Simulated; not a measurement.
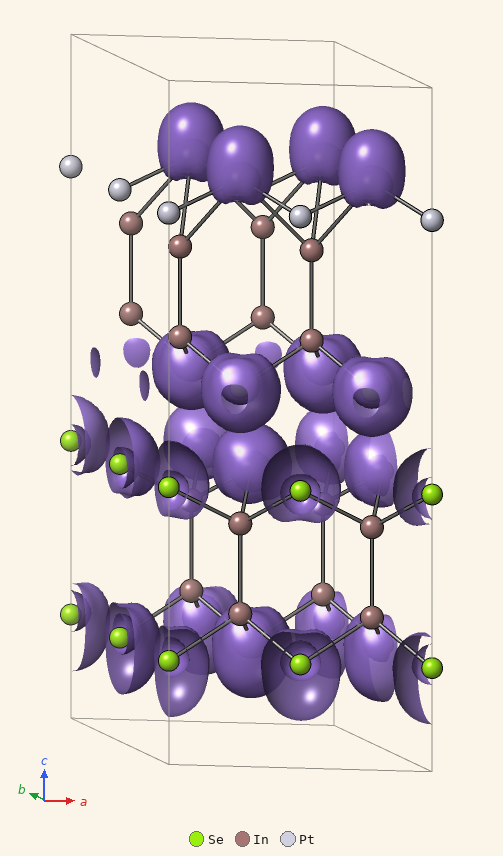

Figure. In$_{4}$PtSe$_{4}$ (slab). Isosurface of the ELF at 0.7 (purple), seen slightly off an axis. Core shells and regions of very low density are left out. Sticks mark near contacts.

The program warned that a starting moment wasn't kept; spin-polarised, but the moments vanished.

Level of theory: DFT PBE+D3(BJ), scalar-relativistic, plane waves, PAW.

```
CELL_PARAMETERS angstrom
4.03639 0.00000 0.00000
-2.01820 3.49562 0.00000
0.00000 0.00000 32.66392
ATOMIC_POSITIONS crystal
Se 0.00000 0.00000 0.26023
In 0.66667 0.33333 0.29950
In 0.66667 0.33333 0.38501
Se 0.00000 0.00000 0.42434
Se 0.66667 0.33333 0.51357
In 0.33333 0.66667 0.55290
In 0.33333 0.66667 0.63839
Se 0.66667 0.33333 0.71082
Pt 0.00000 0.00000 0.68360
```

What do the ELF domains correspond to?

Answer. The ELF exceeds this value in four regions wrapped around Se (the valence shell of each), counted in one cell of 9 atoms. Counts are for one cell; the picture repeats the cell along the surface. Along the contacts the grid gives the following. Pt–Se (2.49 Å): the ELF is about 0.40 at the midpoint. In–Se (2.66 Å): the ELF is about 0.50 at the midpoint.

Metal or insulator at this level of theory?

Answer. It has no gap at the Fermi level in this calculation.

Time and hardware: the PBE+D3(BJ) relaxation behind this (9 atoms in its input) took 7.3 min (wall time) on 2 threads of Intel Xeon 6975P-C (Granite Rapids), with a peak memory of 1.3 GiB. Launch command: `dft run input.yaml --threads 2 --pin off --max-ram 5120MiB --backend cpu --events-out ev --progress --plain --runs-dir out`. The host was shared, and the program was a development build.
